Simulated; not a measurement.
# Nb3Sn (Pm-3n): a series of runs, part 2 of 2

The steps go on from the part before.

### 4 Relaxation of cell and atoms, PBEsol, target pressure 5 GPa, at which the enthalpy is minimised

input.yaml

```yaml
crystal:
  lattice:
    - [5.2821, 0.0, 0.0]
    - [0.0, 5.2821, 0.0]
    - [0.0, 0.0, 5.2821]
  atoms:
    - { symbol: Sn, position: [0.5, 0.5, 0.5] }
    - { symbol: Sn, position: [0.0, 0.0, 0.0] }
    - { symbol: Nb, position: [0.0, 0.5, 0.25] }
    - { symbol: Nb, position: [0.0, 0.5, 0.75] }
    - { symbol: Nb, position: [0.5, 0.25, 0.0] }
    - { symbol: Nb, position: [0.75, 0.0, 0.5] }
    - { symbol: Nb, position: [0.5, 0.75, 0.0] }
    - { symbol: Nb, position: [0.25, 0.0, 0.5] }
hamiltonian:
  xc: pbesol
  pseudopotentials: { kind: paw }
kpoints:
  mp_grid: { grid: [5, 5, 5] }
scf:
  occupations: { method: fermi_dirac, width: 0.05 }
output:
  forces: true
  stress: true
  eigenvalues: true
relax:
  f_tol: 0.01
  max_steps: 40
  cell: { stress_tol: 0.05, p_target: 5.0 }
```

Potentials or basis: built-in PAW.

The run is started by

```
dft run input.yaml --threads 4 --pin off --max-ram 11264MiB --backend cpu --events-out ev --progress --plain --runs-dir out
```

What it wrote:

```text
Warning: RAYON_NUM_THREADS=4 ignored (pool sized by the plan → 4); use --threads N
Engine: dft, aarch64-unknown-linux-gnu
Pseudopotentials: kind: paw
Pseudopotential: Sn, paw, valence charge 14, recommended cutoff 420 eV (normal), Sn.paw
Pseudopotential: Nb, paw, valence charge 13, recommended cutoff 420 eV (normal), Nb.paw
Functional definition: PBEsol
  exchange = pbesol_x
  correlation = pbesol_c
Crystal: 8 atoms, lattice volume = 147.374 Å³
Basis set: ecut = 420 eV, 2897 PW (Γ), exchange–correlation on 72×72×72 points (8 copies of the dense FFT grid, shifted against one another)
Bands: 64, of which v1, the nominal top of the filled ones, is band 53 counted from 1 (52 counted from 0)
Symmetry: 48 space group operations
Space group: Pm-3n (ITA 223), of the structure as read, at distance tolerance 5.3e-5 Å
k-points: 10 of 125
[... 131 lines left out ...]
  k-point 2: bands = ["-36.4001", "-36.3754", "-36.2739", "-36.1916", "-36.0935", "-36.0935", "-13.4901", "-13.4630", "-12.8191", "-12.7102", "-12.7102", "-12.5579", "-12.4278", "-12.3740", "-12.3740", "-12.2619", "-12.2203", "-12.2185", "-12.2182", "-12.2182", "-12.1743", "-12.1743", "-11.5000", "-11.5000", "-2.8170", "-2.8114", "-2.8068", "-2.8023", "-2.7897", "-2.7897", "-2.7738", "-2.7728", "-2.7715", "-2.7715", "9.2333", "9.7178", "13.3702", "13.5857", "14.3833", "14.3833", "14.8626", "14.8626", "15.7674", "15.8428", "16.1253", "16.3188", "16.3188", "16.8657", "17.0713", "17.0817", "17.0817", "17.1699", "17.5378", "17.8433", "19.2023", "20.1932", "20.1932", "20.3732", "20.7955", "20.8770", "20.9621", "20.9621", "21.2016", "21.6608"]
  k-point 9: bands = ["-36.2959", "-36.2785", "-36.2785", "-36.1975", "-36.1975", "-36.1886", "-12.8722", "-12.8722", "-12.8462", "-12.6340", "-12.6316", "-12.4949", "-12.4949", "-12.3805", "-12.3571", "-12.3073", "-12.3073", "-12.2428", "-12.2428", "-12.2148", "-12.2148", "-12.1647", "-12.1634", "-12.1634", "-2.8057", "-2.8057", "-2.8053", "-2.8053", "-2.7912", "-2.7912", "-2.7892", "-2.7881", "-2.7855", "-2.7855", "10.1001", "10.1485", "13.7713", "14.0463", "14.0463", "14.7208", "14.7208", "15.1123", "16.1038", "16.1201", "16.1201", "16.6388", "16.6388", "16.7733", "17.5801", "17.5801", "17.8431", "17.8940", "17.8940", "17.9402", "18.1330", "18.1330", "18.7889", "18.7889", "20.4210", "20.4726", "20.4726", "20.6651", "20.7610", "21.0570"]
--- Relaxed structure (5 steps of the walk, 4 accepted, 1 SCFs on fresh bases) ---
  F+E_penalty+E_count = -38873.96457675 eV   max|allowed force component| = 6.032e-17 eV/Å   (the final SCF, on the basis selected at the relaxed cell)
  cell:  # Å, volume = 141.6733 Å³
    - [5.213099814097312, -3.7314892672502695e-34, -4.473774766649516e-34]
    - [-2.768524295056651e-34, 5.213099814097312, 0.0]
    - [-2.5478448222622805e-34, 0.0, 5.213099814097312]
  atoms:
    - { symbol: Sn, position: [0.5, 0.5, 0.5] }
    - { symbol: Sn, position: [2.509691529064806e-35, -1.5192268419025545e-36, -1.4954889224978267e-36] }
    - { symbol: Nb, position: [-3.909041877973486e-35, 0.5, 0.25] }
    - { symbol: Nb, position: [-2.6556797334038816e-35, 0.5, 0.75] }
    - { symbol: Nb, position: [0.5, 0.25, -2.6349090539247423e-36] }
    - { symbol: Nb, position: [0.75, 2.0509562365684468e-35, 0.5] }
    - { symbol: Nb, position: [0.5, 0.75, 4.035446298803619e-37] }
    - { symbol: Nb, position: [0.25, -3.418260394280751e-36, 0.5] }
```

Run time: 9.2 s. Hardware: 4 threads of Arm Neoverse V2, shared host; peak memory 0.57 GiB.

What came out:

| Item | Value |
| --- | --- |
| Free energy | -38873.9646 eV |
| Relaxed volume | 17.71 Å³/atom |
| Relaxed cell | a = 5.213 Å, b = 5.213 Å, c = 5.213 Å, α = 90.00°, β = 90.00°, γ = 90.00° |
| Space group after relaxing (to 0.05 Å) | Pm-3n (No. 223) |
| Energy change on relaxing (the enthalpy is what falls) | +5.7 meV/atom |
| Ionic steps | 5 |
| Pressure after relaxing | 5.0 GPa |
| Band gap on the k mesh | none (metal or under the smearing width) |

The path:
| step | energy change (eV) | largest force (eV/Å) | volume (Å³) |
| --- | --- | --- | --- |
| 1 | 0.0000 | 0.0000 | 147.37 |
| 2 | 0.0187 | 0.0000 | 142.62 |
| 3 | 0.0461 | 0.0000 | 141.61 |
| 4 | 0.0442 | 0.0000 | 141.67 |
| 5 | 0.0457 | 0.0000 | 141.67 |

Final structure:
```
Sn Nb
1.0
     5.21310    0.00000    0.00000
     0.00000    5.21310    0.00000
     0.00000    0.00000    5.21310
Sn Nb
2 6
Direct
  0.50000 0.50000 0.50000
  0.00000 0.00000 0.00000
  0.00000 0.50000 0.25000
  0.00000 0.50000 0.75000
  0.50000 0.25000 0.00000
  0.75000 0.00000 0.50000
  0.50000 0.75000 0.00000
  0.25000 0.00000 0.50000
```

Levels at points of the mesh, in eV from the Fermi level:
| k point | band 50 | band 51 | band 52 | band 53 | band 54 | band 55 | band 56 | band 57 |
| --- | --- | --- | --- | --- | --- | --- | --- | --- |
| (0.00, 0.00, 0.00) | -0.56 | -0.56 | -0.56 | -0.05 | -0.05 | 2.51 | 2.51 | 2.51 |

Caveat: the plane-wave basis is chosen anew once the cell has moved, so the energies of steps on either side of that aren't comparable; the PAW data sets come from PBE, with cores solved anew for the run's functional, which leaves a small shift of forces and pressure.

### 5 Relaxation of cell and atoms, PBEsol, target pressure 10 GPa, at which the enthalpy is minimised

Changes to input.yaml since step 4:

```diff
@@ -25,2 +25,6 @@
   eigenvalues: true
+  write_density: true
+  write_potential: true
+  elf: true
+  volumetric_format: npy
 relax:
@@ -28,2 +32,2 @@
   max_steps: 40
-  cell: { stress_tol: 0.05, p_target: 5.0 }
+  cell: { stress_tol: 0.05, p_target: 10.0 }
```

The run is started by

```
dft run input.yaml --threads 4 --pin off --max-ram 11264MiB --backend cpu --events-out ev --progress --plain --runs-dir out
```

Run time: 9.9 s. Hardware: 4 threads of Arm Neoverse V2, shared host; peak memory 0.57 GiB.

The run converged. Its results:

```yaml
Free_energy: -38873.8080 eV
Relaxed_volume: 17.29 Å³/atom
Relaxed_cell: a = 5.171 Å, b = 5.171 Å, c = 5.171 Å, α = 90.00°, β = 90.00°, γ = 90.00°
Space_group_after_relaxing_to_0.05_Å: Pm-3n (No. 223)
Energy_change_on_relaxing_the_enthalpy_is_what_falls: +25.3 meV/atom
Ionic_steps: 5
Pressure_after_relaxing: 10.0 GPa
Band_gap_on_the_k_mesh: none (metal or under the smearing width)
```

Step by step:
```csv
step,energy change (eV),largest force (eV/Å),volume (Å³)
1,0.0000,0.0000,147.37
2,0.1353,0.0000,139.45
3,0.2070,0.0000,138.19
4,0.1998,0.0000,138.31
5,0.2022,0.0000,138.31
```

Final structure:
```
CELL_PARAMETERS angstrom
5.17148 0.00000 0.00000
0.00000 5.17148 0.00000
0.00000 0.00000 5.17148
ATOMIC_POSITIONS crystal
Sn 0.50000 0.50000 0.50000
Sn 0.00000 0.00000 0.00000
Nb 0.00000 0.50000 0.25000
Nb 0.00000 0.50000 0.75000
Nb 0.50000 0.25000 0.00000
Nb 0.75000 0.00000 0.50000
Nb 0.50000 0.75000 0.00000
Nb 0.25000 0.00000 0.50000
```

Levels at points of the mesh, in eV from the Fermi level:
```csv
k point,band 51,band 52,band 53,band 54,band 55,band 56
"(0.00, 0.00, 0.00)",-0.59,-0.59,-0.05,-0.05,2.57,2.57
```

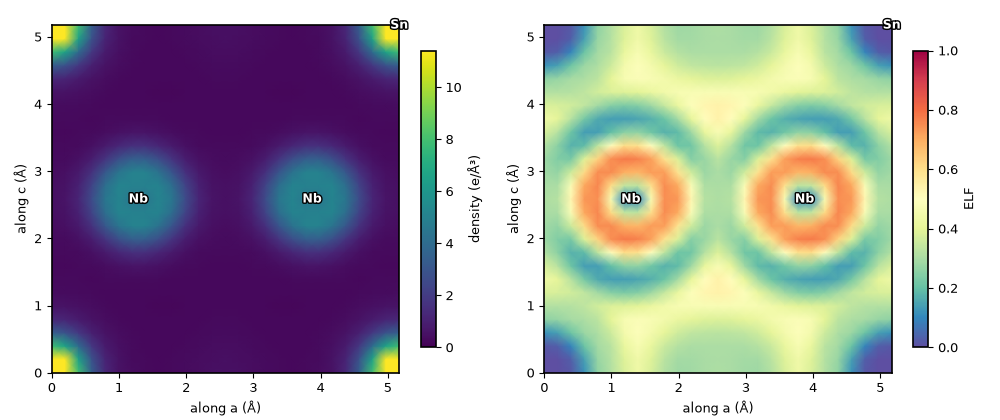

Density (left) and ELF (right) in the ac plane at y = 0.000 (fractional), which holds Sn and Nb. Only atoms in the plane are labelled; the density scale stops at 11.41 e/Å³. Both are smooth PAW fields of the valence electrons: close to the nuclei they are not physical.

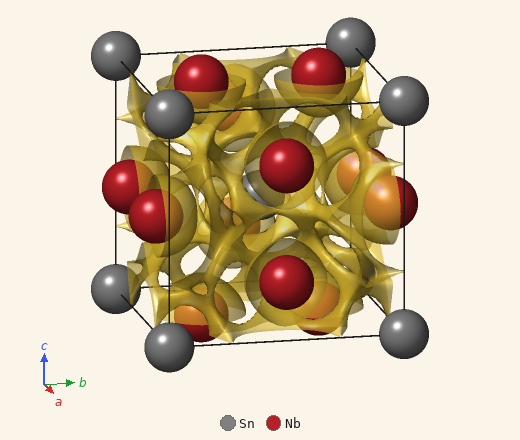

Surface of ELF = 0.43, just under the lower of the main maxima, in one cell; it is cut at the cell's faces.

Maxima of ELF: 0.54 between the atoms, 1.8 Å from Nb; 0.49 beside Sn, off the lines to its neighbours, 1.5 Å from Sn.

Caveat: the plane-wave basis is chosen anew once the cell has moved, so the energies of steps on either side of that aren't comparable; the PAW data sets come from PBE, with cores solved anew for the run's functional, which leaves a small shift of forces and pressure.

### 6 Relaxation of cell and atoms, PBEsol, target pressure 20 GPa, at which the enthalpy is minimised

Changes to input.yaml since step 5:

```diff
@@ -25,6 +25,2 @@
   eigenvalues: true
-  write_density: true
-  write_potential: true
-  elf: true
-  volumetric_format: npy
 relax:
@@ -32,2 +28,2 @@
   max_steps: 40
-  cell: { stress_tol: 0.05, p_target: 10.0 }
+  cell: { stress_tol: 0.05, p_target: 20.0 }
```

Potentials or basis: built-in PAW.

The run is started by

```
dft run input.yaml --threads 4 --pin off --max-ram 11264MiB --backend cpu --events-out ev --progress --plain --runs-dir out
```

It took 8.9 s on 4 threads of Arm Neoverse V2, shared host; peak memory 0.57 GiB.

It converged, with:

- Free energy: -38873.2813 eV
- Relaxed volume: 16.58 Å³/atom
- Relaxed cell: a = 5.100 Å, b = 5.100 Å, c = 5.100 Å, α = 90.00°, β = 90.00°, γ = 90.00°
- Space group after relaxing (to 0.05 Å): Pm-3n (No. 223)
- Energy change on relaxing (the enthalpy is what falls): +91.1 meV/atom
- Ionic steps: 6
- Pressure after relaxing: 20.0 GPa
- Band gap on the k mesh: none (metal or under the smearing width)

Step by step:
| step | energy change (eV) | largest force (eV/Å) | volume (Å³) |
| --- | --- | --- | --- |
| 1 | 0.0000 | 0.0000 | 147.37 |
| 2 | 1.6587 | 0.0000 | 126.85 |
| 3 | 0.6140 | 0.0000 | 133.55 |
| 4 | 0.7180 | 0.0000 | 132.67 |
| 5 | 0.7251 | 0.0000 | 132.61 |
| 6 | 0.7290 | 0.0000 | 132.61 |

Final structure:
```xyz
8
Lattice="5.0995 0.0000 0.0000 0.0000 5.0995 0.0000 0.0000 0.0000 5.0995" Properties=species:S:1:pos:R:3 pbc="T T T"
Sn    2.5498    2.5498    2.5498
Sn    0.0000    0.0000    0.0000
Nb    0.0000    2.5498    1.2749
Nb    0.0000    2.5498    3.8246
Nb    2.5498    1.2749    0.0000
Nb    3.8246    0.0000    2.5498
Nb    2.5498    3.8246    0.0000
Nb    1.2749    0.0000    2.5498
```

Levels at points of the mesh, in eV from the Fermi level:
| k point | band 50 | band 51 | band 52 | band 53 | band 54 | band 55 | band 56 | band 57 |
| --- | --- | --- | --- | --- | --- | --- | --- | --- |
| (0.00, 0.00, 0.00) | -0.63 | -0.63 | -0.63 | -0.07 | -0.07 | 2.67 | 2.67 | 2.67 |

Caveat: the plane-wave basis is chosen anew once the cell has moved, so the energies of steps on either side of that aren't comparable; the PAW data sets come from PBE, with cores solved anew for the run's functional, which leaves a small shift of forces and pressure.

### 7 Relaxation of cell and atoms, PBEsol, target pressure 30 GPa, at which the enthalpy is minimised

Changes to input.yaml since step 6:

```diff
@@ -28,2 +28,2 @@
   max_steps: 40
-  cell: { stress_tol: 0.05, p_target: 20.0 }
+  cell: { stress_tol: 0.05, p_target: 30.0 }
```

The run is started by

```
dft run input.yaml --threads 4 --pin off --max-ram 11264MiB --backend cpu --events-out ev --progress --plain --runs-dir out
```

It took 7.3 s on 4 threads of Arm Neoverse V2, shared host; peak memory 0.57 GiB.

It converged, with:

| Quantity | Value |
| --- | --- |
| Free energy | -38872.5514 eV |
| Relaxed volume | 15.99 Å³/atom |
| Relaxed cell | a = 5.038 Å, b = 5.038 Å, c = 5.038 Å, α = 90.00°, β = 90.00°, γ = 90.00° |
| Space group after relaxing (to 0.05 Å) | Pm-3n (No. 223) |
| Energy change on relaxing (the enthalpy is what falls) | +182.4 meV/atom |
| Ionic steps | 5 |
| Pressure after relaxing | 30.0 GPa |
| Band gap on the k mesh | none (metal or under the smearing width) |

Step by step:
```
step  energy change (eV)  largest force (eV/Å)  volume (Å³)
   1              0.0000                0.0000       147.37
   2              1.6587                0.0000       126.85
   3              1.4125                0.0000       128.13
   4              1.4537                0.0000       127.91
   5              1.4589                0.0000       127.91
```

Final structure:
```yaml
crystal:
  lattice:
    - [5.03847, 0.00000, 0.00000]
    - [0.00000, 5.03847, 0.00000]
    - [0.00000, 0.00000, 5.03847]
  atoms:
    - { symbol: Sn, position: [0.50000, 0.50000, 0.50000] }
    - { symbol: Sn, position: [0.00000, 0.00000, 0.00000] }
    - { symbol: Nb, position: [0.00000, 0.50000, 0.25000] }
    - { symbol: Nb, position: [0.00000, 0.50000, 0.75000] }
    - { symbol: Nb, position: [0.50000, 0.25000, 0.00000] }
    - { symbol: Nb, position: [0.75000, 0.00000, 0.50000] }
    - { symbol: Nb, position: [0.50000, 0.75000, 0.00000] }
    - { symbol: Nb, position: [0.25000, 0.00000, 0.50000] }
```

Levels at points of the mesh, in eV from the Fermi level:
```csv
k point,band 49,band 50,band 51,band 52,band 53,band 54,band 55,band 56,band 57,band 58
"(0.00, 0.00, 0.00)",-1.83,-0.68,-0.68,-0.68,-0.09,-0.09,2.75,2.75,2.75,3.36
```

Caveat: the plane-wave basis is chosen anew once the cell has moved, so the energies of steps on either side of that aren't comparable; the PAW data sets come from PBE, with cores solved anew for the run's functional, which leaves a small shift of forces and pressure.

### 8 Summary

```csv
cell,target pressure (GPa),gap on the mesh (eV),pressure (GPa)
relaxed,0,none,0.0
relaxed to 2 GPa,2,none,2.0
relaxed to 5 GPa,5,none,5.0
relaxed to 10 GPa,10,none,10.0
relaxed to 20 GPa,20,none,20.0
relaxed to 30 GPa,30,none,30.0
```

Alike in all rows: task relaxation of cell and atoms; level PBEsol; potentials or basis built-in PAW; no spin polarisation; k mesh 5 × 5 × 5; cutoff (eV) 420; smearing fermi-dirac 0.05 eV.

Caveats: the plane-wave basis is chosen anew once the cell has moved, so the energies of steps on either side of that aren't comparable; the PAW data sets come from PBE, with cores solved anew for the run's functional, which leaves a small shift of forces and pressure.

Total energies depend on the potentials used, so only differences within one code and one set of settings carry meaning.
